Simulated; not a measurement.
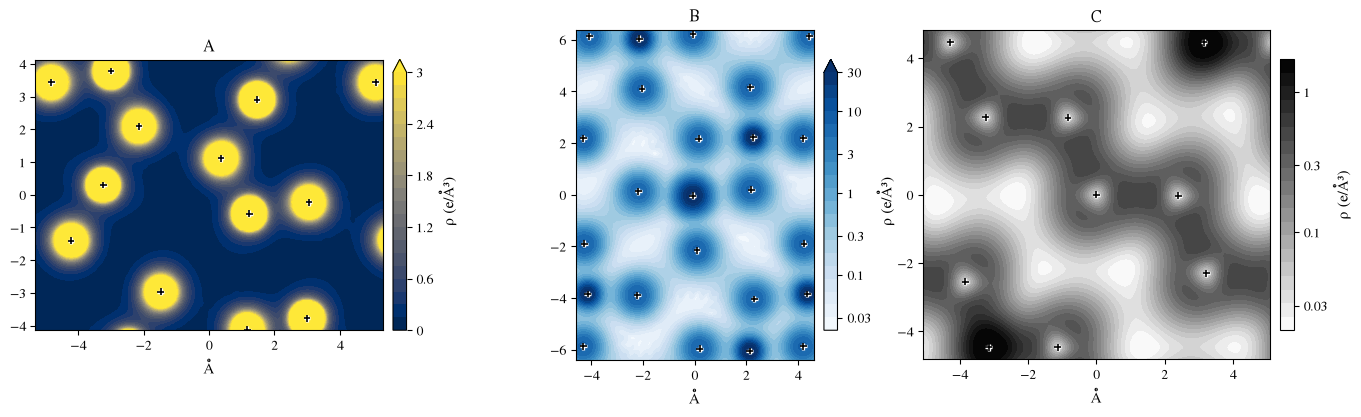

The valence charge density (pseudo) of 3 systems, each on a plane through atoms (crosses mark nuclei in the plane).

These are results of DFT PBE, scalar-relativistic, plane waves, PAW, not measurements.

System 1: Si₃₁C (cell with a defect), the (001) plane of the calculation cell. 

```yaml
crystal:
  lattice:
    - [-5.47009, -5.47009, -5.47009]
    - [5.47009, 5.47009, -5.47009]
    - [5.47009, -5.47009, 5.47009]
  atoms:
    - { symbol: C, position: [0.50000, 0.75000, 0.50000] }
    - { symbol: Si, position: [0.50000, 0.50454, 0.74299] }
    - { symbol: Si, position: [0.25454, 0.75000, 0.74299] }
    - { symbol: Si, position: [0.50000, 0.25000, 0.00000] }
    - { symbol: Si, position: [0.25701, 0.50701, 0.01155] }
    - { symbol: Si, position: [0.00000, 0.75000, 0.00000] }
    - { symbol: Si, position: [0.50000, 0.99299, 0.25454] }
    - { symbol: Si, position: [0.25701, 0.26155, 0.25701] }
    - { symbol: Si, position: [0.01155, 0.50701, 0.25701] }
    - { symbol: Si, position: [0.74299, 0.75000, 0.25454] }
    - { symbol: Si, position: [0.25454, 0.99299, 0.50000] }
    - { symbol: Si, position: [0.00000, 0.25000, 0.50000] }
    - { symbol: Si, position: [0.74299, 0.50454, 0.50000] }
    - { symbol: Si, position: [0.98845, 0.99546, 0.74546] }
    - { symbol: Si, position: [0.74546, 0.23845, 0.74546] }
    - { symbol: Si, position: [0.74546, 0.99546, 0.98845] }
    - { symbol: Si, position: [0.50000, 0.75000, 0.71465] }
    - { symbol: Si, position: [0.50000, 0.50289, 0.99683] }
    - { symbol: Si, position: [0.25289, 0.75000, 0.99683] }
    - { symbol: Si, position: [0.50000, 0.24683, 0.25289] }
    - { symbol: Si, position: [0.28535, 0.53535, 0.28535] }
    - { symbol: Si, position: [0.99683, 0.75000, 0.25289] }
    - { symbol: Si, position: [0.50000, 0.96465, 0.50000] }
    - { symbol: Si, position: [0.25289, 0.24683, 0.50000] }
    - { symbol: Si, position: [0.99683, 0.50289, 0.50000] }
    - { symbol: Si, position: [0.71465, 0.75000, 0.50000] }
    - { symbol: Si, position: [0.24394, 0.99711, 0.74711] }
    - { symbol: Si, position: [0.00317, 0.25317, 0.75606] }
    - { symbol: Si, position: [0.74711, 0.49394, 0.74711] }
    - { symbol: Si, position: [0.00317, 0.00606, 0.00317] }
    - { symbol: Si, position: [0.75606, 0.25317, 0.00317] }
    - { symbol: Si, position: [0.74711, 0.99711, 0.24394] }
```

System 2: LuGa₁₅O₂₄ (cell with a defect), the (11̄0) plane of the calculation cell. 

System 3: Ga₂O₃, the (111) plane of the calculation cell. Space group C2/m; a cell that goes back to a database of computed crystals (as listed there, or changed since), not necessarily the ambient phase.

Q: Match each panel to its system.

A: Panel A is system 3, Ga₂O₃: the plane holds Ga and O. Ga–O (1.86 Å): the density is about 0.8 e/Å³ at the midpoint. Panel B is system 2, LuGa₁₅O₂₄: the plane holds Lu, Ga and O. Lu–O (2.12 Å): ρ at the midpoint is about 0.62 e/Å³. Panel C is system 1, Si₃₁C: the plane holds C and Si. Si–C (2.03 Å): ρ at the midpoint is about 0.7 e/Å³.

Wall time of the runs: PBE single point (40 atoms), 5.6 s; PBE relaxation (2 runs, 32 to 40 atoms), 17 to 79 s each. They ran on 8 threads of Arm Neoverse V1 or Arm Neoverse V2. Launch command: `dft run input.yaml --threads 8 --pin off --max-ram 16384MiB --backend cpu --events-out ev --progress --plain --runs-dir out`. Each time covers all that its run computed. The hosts were shared, and the program was a development build.
